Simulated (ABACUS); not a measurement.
**Energy of BaTe along an even scaling of the cell**

System: BaTe (2 atoms in the cell).
Method: Kohn-Sham DFT of a periodic cell, PBEsol, PseudoDojo NC SR 0.4.1 PBEsol standard, no spin polarisation (ABACUS 3.10.1).

The 7 runs differ only in the geometry, by an even scaling of the cell at fixed fractional positions. The structure derives from an entry of the Crystallography Open Database.

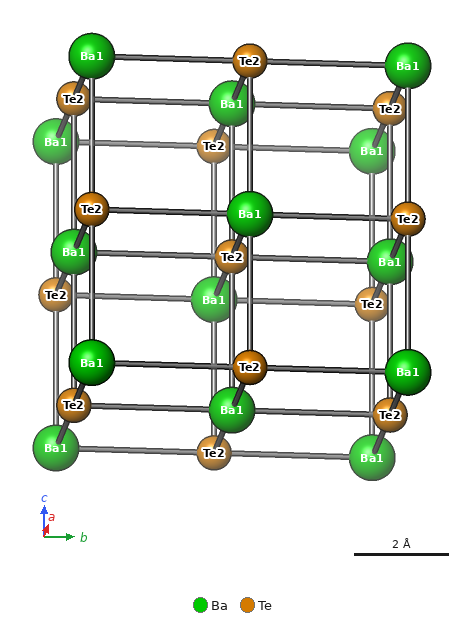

Figure 1. The structure of run 4 (ball-and-stick view of the cell 4 times as large as that of the calculation, set on its symmetry axes, seen at an oblique angle; atoms are numbered from 1 in the order of the input). An atom can appear more than once, as a periodic image.

## The input of run 4
```
INPUT_PARAMETERS
suffix              BaTe
calculation         scf
basis_type          pw
pseudo_dir          ./
symmetry            1
dft_functional      pbesol
ecutwfc             83
pseudo_rcut         7
nspin               1
nbands              17
ks_solver           dav
smearing_method     fd
smearing_sigma      0.00367493
scf_thr             1e-08
scf_nmax            100
mixing_type         broyden
mixing_beta         0.7
cal_force           1
cal_stress          1
kpar                4
```

## File STRU of run 4
```
ATOMIC_SPECIES
Ba 137.3270 Ba.upf
Te 127.6000 Te.upf

LATTICE_CONSTANT
1.8897261246

LATTICE_VECTORS
0.0000000000 3.4100000000 3.4100000000
3.4100000000 0.0000000000 3.4100000000
3.4100000000 3.4100000000 0.0000000000

ATOMIC_POSITIONS
Direct

Ba
0.0
1
0.0000000000 0.0000000000 0.0000000000 1 1 1

Te
0.0
1
0.5000000000 0.5000000000 0.5000000000 1 1 1
```

## File KPT of run 4
```
K_POINTS
0
Gamma
7 7 7 0 0 0
```

Command:
```bash
OMP_NUM_THREADS=1 mpirun -np 4 abacus > log
```

Run 6 differs from it as follows:
```diff
-0.0000000000 3.4100000000 3.4100000000
-3.4100000000 0.0000000000 3.4100000000
-3.4100000000 3.4100000000 0.0000000000
+0.0000000000 3.4548735670 3.4548735670
+3.4548735670 0.0000000000 3.4548735670
+3.4548735670 3.4548735670 0.0000000000
```

## Results, with one run withheld

| run | volume per atom (Å³) | free energy per atom, from the lowest run given (meV) | pressure (GPa) | gap on the mesh (eV) |
| --- | --- | --- | --- | --- |
| 1 | 37.273 | 66.88 | 4.99 | 1.17 |
| 2 | 38.066 | 44.76 | 3.94 | 1.23 |
| 3 | 38.859 | 27.63 | 2.98 | 1.28 |
| 4 | 39.652 | 15.02 | 2.10 | 1.34 |
| 5 | 40.445 | 6.47 | 1.33 | 1.38 |
| 6 | 41.238 | ? | ? | ? |
| 7 | 42.031 | 0.00 | 0.00 | 1.47 |

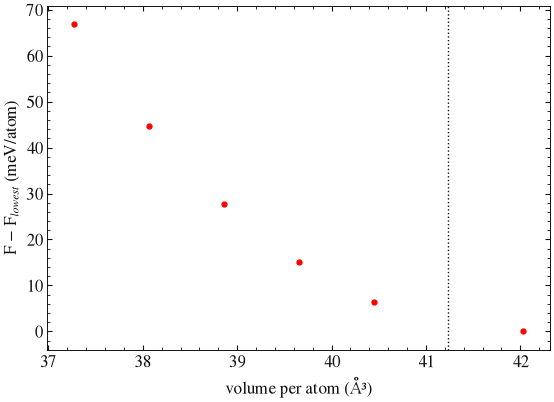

Figure 2. Free energy per atom of the runs given; the dotted line marks run 6.

What should run 6 give?

A cubic polynomial in V^(−2/3) (the Birch–Murnaghan form), fitted to the 6 runs given, misses them by at most 0.01 meV per atom. With x = V^(−2/3) − 0.08646 Å⁻², it reads F = 19.554 + 10473 x + 1.415e+06 x² + 3.3719e+06 x³ (meV per atom). At run 6 it gives 1.58 meV per atom, and the run itself gives 1.58. The slope of the fit gives a pressure −dF/dV of 0.64 GPa there, and the run prints 0.63 GPa. The fit has no minimum inside this range. The gap on the mesh goes, without turning, from 1.17 eV in run 1 to 1.47 eV in run 7; run 6 has 1.43 eV. These are gaps of this functional on this mesh, which can miss the band edges; they aren't the measured gap.

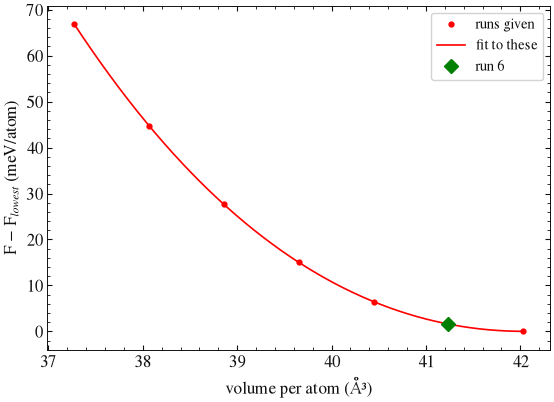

Figure 3. The fit and the withheld run.

## Some lines of the output (run 6)
```
[...]
                             Volume (A^3) = 82.4757
 E_Fermi        0.5358595722         7.2907435097
 E_Fermi        0.5544686572         7.5439331003
 E_Fermi        0.5538704237         7.5357937167
 E_Fermi        0.5557906778         7.5619201130
 E_Fermi        0.5562503783         7.5681746596
 E_Fermi        0.5562702477         7.5684449972
 E_Fermi        0.5562843449         7.5686367988
 E_KS(sigma->0) -265.8062484422      -3616.4795428179
 E_Fermi        0.5562757008         7.5685191892
 final etot is -3616.4795428 eV
 EFERMI = 7.5685191892 eV
 TOTAL-PRESSURE: 6.316928 KBAR
 !FINAL_ETOT_IS -3616.4795428306488247 eV
```

Time and hardware: 7 timed runs behind this (PBEsol equation of state; inputs of 2 atoms) took 8.1 to 10 s of wall time each (median 10 s), on 4 MPI ranks of Intel Xeon 6975P-C (Granite Rapids). The hosts were shared, so the times are rough.
